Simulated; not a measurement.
```
CELL_PARAMETERS angstrom
5.40400 0.00000 0.00000
0.00000 0.00000 -5.40400
0.00000 5.40400 0.00000
ATOMIC_POSITIONS crystal
Zn 0.25000 0.75000 0.25000
Zn 0.75000 0.75000 0.75000
Zn 0.75000 0.25000 0.25000
Zn 0.25000 0.25000 0.75000
S 0.50000 0.50000 0.00000
S 0.00000 0.50000 0.50000
S 0.00000 0.00000 0.00000
S 0.50000 0.00000 0.50000
```

Space group F-43m.

Computed with an electronic-structure code, DFT PBE, scalar-relativistic, plane waves, PAW.

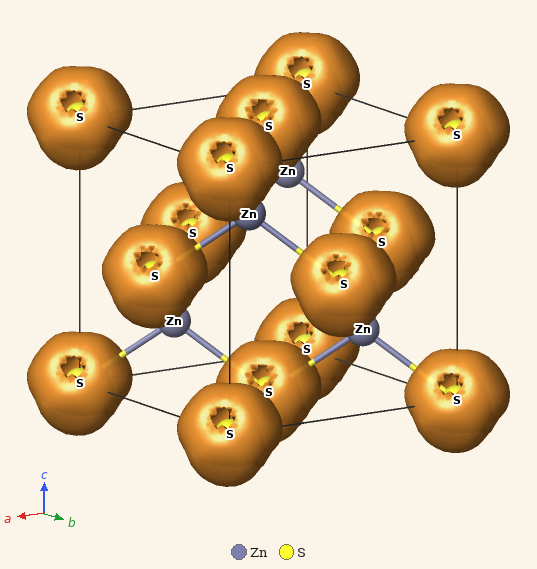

ZnS. Isosurface of the electron localisation function at 0.8 (orange), seen at an oblique angle. Core shells and regions of very low density are left out. Sticks mark near contacts.

> Describe the localisation domains.

At this value the surface marks out four regions wrapped around S (the valence shell of each), counted in one cell of 8 atoms. Any copies at cell faces, edges or corners count once.

Values along the shortest contacts:
Zn–S (2.34 Å): the ELF peaks at about 0.90 in the valence shell of S, 0.8 Å from its nucleus, and is about 0.55 at the midpoint.

Time and hardware: a run of the PBE single point behind this (2 atoms in its input) took 3.8 s on one thread of Arm Neoverse V1, with a peak memory of 0.31 GiB. The host was shared, so the time is rough. The program was a development build.
